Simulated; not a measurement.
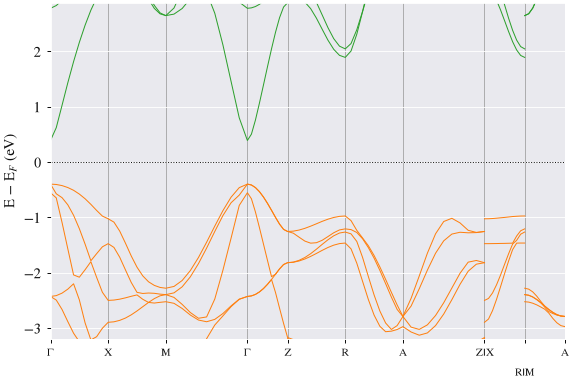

Band structure. Energies are counted from the Fermi level.

Which system does the plot belong to?
A. rocksalt PbSe, space group Fm-3m, 2 atoms in the primitive cell (cubic a = 6.121 Å); LDA
B. ZrSnTe, space group P4/nmm, 6 atoms in the cell (a = 4.097 Å, c = 8.786 Å (tetragonal axes)); revPBE
C. ZnCdSe$_{2}$ (ordered alloy on zincblende lattice), space group P-4m2, 4 atoms in the cell, relaxed with r2SCAN (a = 4.151 Å, c = 5.955 Å (tetragonal axes)); PBE

C. The material is gapped. The gap along this path is 0.79 eV and direct: both edges lie at Γ. Two bands meet at the valence-band top at Γ: it is doubly degenerate (spin aside). The next level lies only 0.16 eV lower. The direct gaps are 2.86 eV at R, 0.79 eV at Γ and 4.92 eV at M. A primitive tetragonal lattice: the path Γ–X–M–Γ–Z–R–A–Z|X–R|M–A runs through the special points of its Brillouin zone.

Method: PBE, built-in PAW set, no spin polarisation, no spin-orbit coupling, 6×6×4 k mesh, 420 eV cutoff.

Spin-orbit coupling is left out, which matters for Se. LDA, GGA and most meta-GGA functionals understate gaps. The cell was built by a generator and needn't be a form met in nature.

Wall time of the runs: LDA band structure (2 atoms), 3.3 s on 2 threads of Arm Neoverse V2; PBE band structure (4 atoms), 23 s on 2 threads (processor not recorded); revPBE band structure (6 atoms), 28 s on 2 threads of Arm Neoverse V1. The times give a sense of scale, and aren't a controlled comparison. Some hosts were shared, and the program was a development build.
